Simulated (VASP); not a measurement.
## NbB2: 7 runs along one coordinate

System: NbB2 (3 atoms in the cell).
Method: Kohn-Sham DFT of a periodic cell, PBEsol, VASP PAW PBE potentials, recommended, no spin polarisation (VASP 6.6.1).

The 7 runs differ only in the geometry, by an even scaling of the cell at fixed fractional positions. The structure derives from an entry of the Crystallography Open Database.

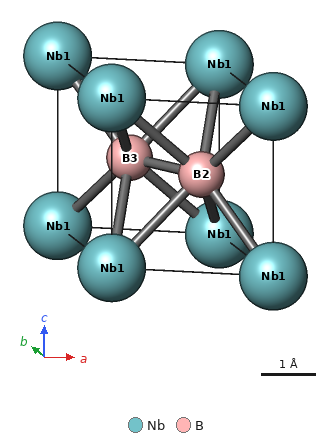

Figure 1. The structure of run 4 (ball-and-stick view of the cell of the calculation, seen slightly off an axis; atoms are numbered from 1 in the order of the input).

### INCAR of run 4
```
PREC = Accurate
ENCUT = 520
EDIFF = 1E-7
ISMEAR = -1
SIGMA = 0.05
LREAL = False
LASPH = True
NELM = 100
ALGO = Normal
ISIF = 2
LWAVE = False
LCHARG = False
GGA = PS
NBANDS = 16
```

### KPOINTS of run 4
```
regular mesh
0
Gamma
  10 10 8
```

### POSCAR of run 4
```
NbB2
1.0
    3.0860000000      0.0000000000      0.0000000000
   -1.5430000000      2.6725543961      0.0000000000
    0.0000000000      0.0000000000      3.3060000000
Nb B
1 2
Direct
    0.0000000000      0.0000000000      0.0000000000
    0.6666666667      0.3333333333      0.5000000000
    0.3333333333      0.6666666667      0.5000000000
```

Command:
```bash
cat potpaw_PBE.64/Nb_sv/POTCAR potpaw_PBE.64/B/POTCAR > POTCAR
mpirun -np 1 vasp_std > vasp.out
```

Run 2 differs from it as follows:
```diff
-    3.0860000000      0.0000000000      0.0000000000
-   -1.5430000000      2.6725543961      0.0000000000
-    0.0000000000      0.0000000000      3.3060000000
+    3.0442921846      0.0000000000      0.0000000000
+   -1.5221460923      2.6364343684      0.0000000000
+    0.0000000000      0.0000000000      3.2613188471
```

### Results, with one run withheld

```tsv
run	volume per atom (Å³)	free energy per atom, from the lowest run given (meV)	pressure (GPa)
1	8.543	35.81	21.55
2	8.725	?	?
3	8.907	4.05	6.69
4	9.089	0.00	0.29
5	9.271	2.87	−5.49
6	9.452	11.97	−10.73
7	9.634	26.74	−15.47
```

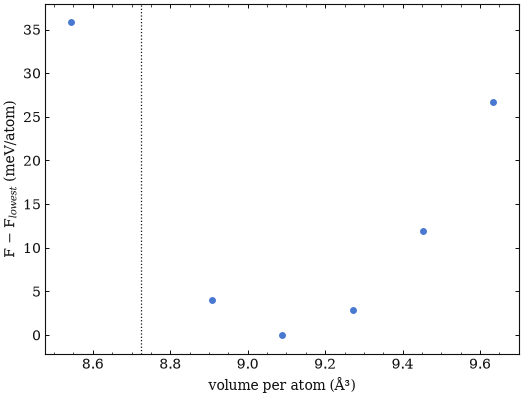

Figure 2. Free energy per atom of the runs given; the dotted line marks run 2.

Estimate the energy of run 2 from the others.

A cubic polynomial in V^(−2/3) (the Birch–Murnaghan form), fitted to the 6 runs given, misses them by at most 0.02 meV per atom. With x = V^(−2/3) − 0.22880 Å⁻², it reads F = 0.12197 − 441.09 x + 3.669e+05 x² − 56379 x³ (meV per atom). At run 2 it gives 15.71 meV per atom, and the run itself gives 15.71. The slope of the fit gives a pressure −dF/dV of 13.86 GPa there, and the run prints 13.75 GPa. The two needn't agree exactly: the fit is approximate, and the printed stress carries an error of its own. The fit has its minimum at 9.101 Å³ per atom, where V d²F/dV² gives 302 GPa. Cell shape and fractional positions are held, so this is the stiffness under even scaling; the relaxed bulk modulus wasn't computed.

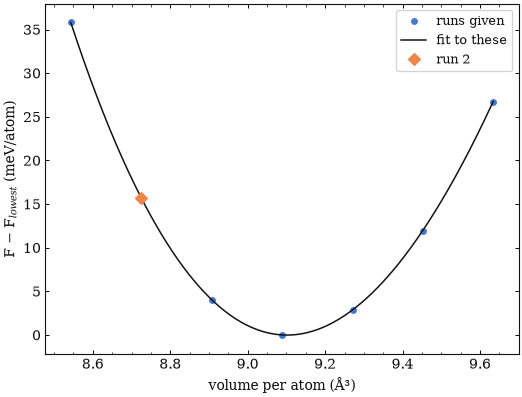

Figure 3. The fit and the withheld run.

### OSZICAR and lines of OUTCAR (run 2)
```
N       E                     dE             d eps       ncg     rms          rms(c)
DAV:   1     0.134899289276E+03    0.13490E+03   -0.10014E+04  2240   0.118E+03
DAV:   2    -0.247934680946E+02   -0.15969E+03   -0.15440E+03  2776   0.395E+02
DAV:   3    -0.304971883439E+02   -0.57037E+01   -0.56264E+01  3480   0.648E+01
DAV:   4    -0.307022795250E+02   -0.20509E+00   -0.20485E+00  2904   0.113E+01
DAV:   5    -0.307079459985E+02   -0.56665E-02   -0.56656E-02  3648   0.168E+00    0.128E+01
DAV:   6    -0.273431677390E+02    0.33648E+01   -0.11776E+01  3584   0.267E+01    0.333E+00
DAV:   7    -0.273621572932E+02   -0.18990E-01   -0.43427E-01  2672   0.551E+00    0.214E+00
DAV:   8    -0.273617252841E+02    0.43201E-03   -0.65941E-02  4040   0.217E+00    0.307E-01
DAV:   9    -0.273609793559E+02    0.74593E-03   -0.77148E-03  3248   0.818E-01    0.134E-01
DAV:  10    -0.273607941045E+02    0.18525E-03   -0.11491E-03  3144   0.331E-01    0.246E-02
DAV:  11    -0.273607875492E+02    0.65553E-05   -0.62017E-05  3088   0.918E-02    0.164E-02
DAV:  12    -0.273607865518E+02    0.99737E-06   -0.24630E-06  3288   0.141E-02    0.262E-03
DAV:  13    -0.273607867521E+02   -0.20032E-06   -0.32981E-07  2600   0.656E-03    0.221E-03
DAV:  14    -0.273607866962E+02    0.55943E-07   -0.77616E-08  1984   0.265E-03
   1 F= -.27360787E+02 E0= -.27355961E+02  d E =-.965228E-02
[... from OUTCAR:]
  free energy    TOTEN  =       -27.36078670 eV
  energy without entropy =      -27.35113442  energy(sigma->0) =      -27.35596056
 E-fermi :  13.1768     XC(G=0): -13.4467     alpha+bet :-21.7323
  free  energy   TOTEN  =       -27.3607866962 eV
  energy  without entropy=      -27.3511344209  energy(sigma->0) =      -27.35596056
```

Wall time of the runs with 3 atoms in the input: PBEsol equation of state (6 runs), 20 to 31 s each; PBEsol single point, 23 s. They ran on one MPI rank of Intel Xeon Platinum 8488C (Sapphire Rapids). The times give a sense of scale, and aren't a controlled comparison. The hosts were shared with other jobs, which can slow a run.
